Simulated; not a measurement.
MoP: several calculations on one system

Part 1: Relaxation

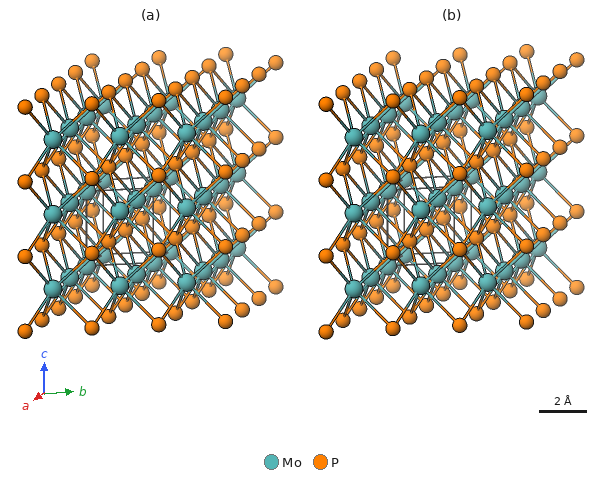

The structure of a crystal of MoP (set up in P-6m2) before (left) and after (right) a relaxation, at one scale.

A ball-and-stick model of the cell of the calculation, repeated 3 × 2 × 2 with one cell outlined, seen slightly off an axis.

Case: biaxial strain in the a-b plane of -6.0 %; c and atoms relaxed.

Level of theory: DFT PBEsol, scalar-relativistic, plane waves, PAW.

Input file:
```yaml
crystal:
  lattice:
    - [3.0138605994, 0.0, 0.0]
    - [-1.5069302997, 2.6100798425, 0.0]
    - [0.0, 0.0, 3.2884039606]
  atoms:
    - { symbol: Mo, position: [0.0, 0.0, 0.0] }
    - { symbol: P, position: [0.3333333333, 0.6666666667, 0.5] }
basis:
  ecutwfc: 420
kpoints:
  mp_grid: { grid: [18, 18, 16] }
hamiltonian:
  xc: pbesol
scf:
  occupations: { method: gaussian, width: 0.1 }
output:
  forces: true
  stress: true
  eigenvalues: true
relax:
  adjacent_minimum: "off"
  f_tol: 0.008
  max_steps: 40
  cell: { stress_tol: 0.015, fix: [a, b, gamma] }
```

Run as
```bash
dft run input.yaml --threads 1 --pin off --max-ram 2560MiB --backend cpu --events-out ev --progress --plain --runs-dir out
```

> What changed between the two?

No atom moves by more than 0.005 Å relative to the cell. The volume changes by +1.5 %, with a = b unchanged at 3.014 Å, c 3.288 → 3.339 Å (+1.5 %). Near-neighbour distances that change, for instance: Mo1–P2 2.394 → 2.411 Å. The space group stays P-6m2 (No. 187). Over 3 accepted moves (4 points after the start) the energy falls by 3.9 meV per atom. All forces vanish by symmetry, so only the cell relaxes. The pressure goes from 21.74 to 16.37 GPa. The SCF was repeated once at an unchanged geometry on a basis and grid sized afresh for the cell, which shifted the energy by 0.1 meV per atom at most. The run took 60 s on 1 thread of Arm Neoverse V2, with other jobs on the host, peak memory 0.44 GiB.

Part 2: Relaxation

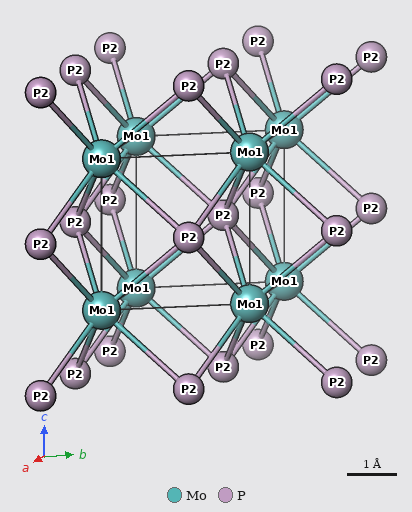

Starting structure of a crystal of MoP (set up in P-6m2). A ball-and-stick model of the cell of the calculation, seen slightly off an axis.

All numbers below come from an electronic-structure code, DFT PBEsol, scalar-relativistic, plane waves, PAW.

The input:
```yaml
crystal:
  lattice:
    - [3.2230000535, 0.0, 0.0]
    - [-1.6115000268, 2.7911999227, 0.0]
    - [0.0, 0.0, 3.191]
  atoms:
    - { symbol: Mo, position: [0.0, 0.0, 0.0] }
    - { symbol: P, position: [0.3333333333, 0.6666666667, 0.5] }
basis:
  ecutwfc: 420
kpoints:
  mp_grid: { grid: [18, 18, 14] }
hamiltonian:
  xc: pbesol
scf:
  occupations: { method: gaussian, width: 0.1 }
output:
  forces: true
  stress: true
  eigenvalues: true
  write_density: true
  write_potential: true
  elf: true
  volumetric_format: npy
relax:
  adjacent_minimum: "off"
  f_tol: 0.005
  max_steps: 80
  cell: { stress_tol: 0.05 }
```

Run as
```bash
dft run input.yaml --threads 1 --pin off --max-ram 2560MiB --backend cpu --events-out ev --progress --plain --runs-dir out
```

### Predict the outcome.

Over 3 accepted moves (4 points after the start) the energy falls by 5.3 meV per cell of the calculation. All forces vanish by symmetry, so only the cell relaxes. Pressure: −3.70 GPa at the start and −0.01 GPa at the end. At 1 point the geometry stayed and the basis and grid were re-selected for the new cell (energy shift of 0.1 meV per cell of the calculation at most each time). No atom moves by more than 0.005 Å relative to the cell. The drawn cell changes as follows: a = b 3.223 → 3.206 Å (−0.5 %), c 3.191 → 3.174 Å (−0.5 %); the volume changes by −1.6 %. Near-neighbour distances that change, for instance: Mo1–P2 2.451 → 2.438 Å. The space group stays P-6m2 (No. 187).

Part 3: Series

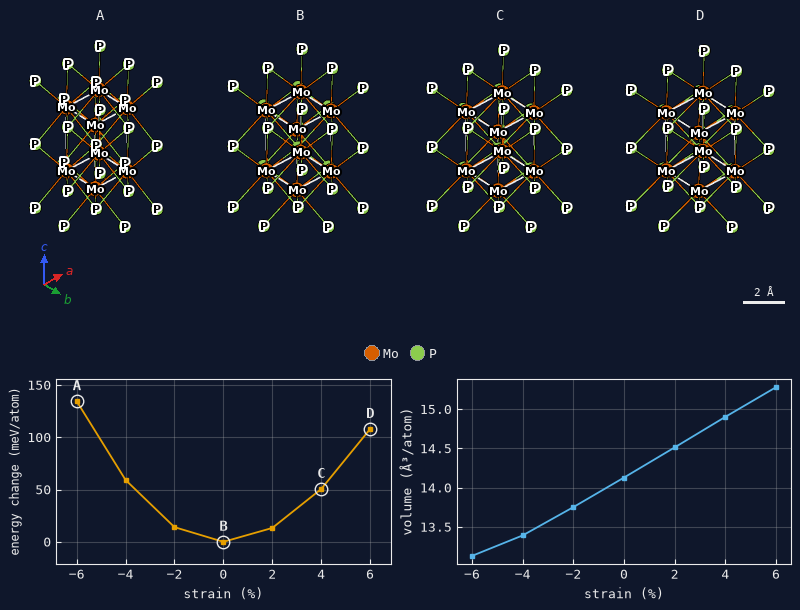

Members of a series of calculations on a crystal of MoP (set up in P-6m2), marked on the first curve. The picture is a ball-and-stick view of the cell of the calculation, seen from a free direction.

These are results of an electronic-structure code, DFT PBEsol, scalar-relativistic, plane waves, PAW, not measurements. Settings: plane-wave cutoff 420 eV; k-point mesh 18 × 18 × 16; occupations gaussian; smearing width 0.1 eV; no spin polarisation.

Q: Which kind of strain is it, and how does the structure respond?

A: Biaxial strain in the a–b plane, c and atoms relaxed. A (strain −6.0 %): energy change 134 meV/atom, volume 13.13 Å³ per atom. B (strain 0.0 %): energy change 0.0 meV/atom, volume 14.13 Å³ per atom. C (strain 4.0 %): energy change 50.5 meV/atom, volume 14.90 Å³ per atom. D (strain 6.0 %): energy change 108 meV/atom, volume 15.28 Å³ per atom. The rest compares A with D. Cell: a = b 3.014 → 3.399 Å (+12.8 %), c 3.339 → 3.055 Å (−8.5 %). Volume +16.4 %. Some distances before and after: Mo–P 2.411 → 2.487 Å.
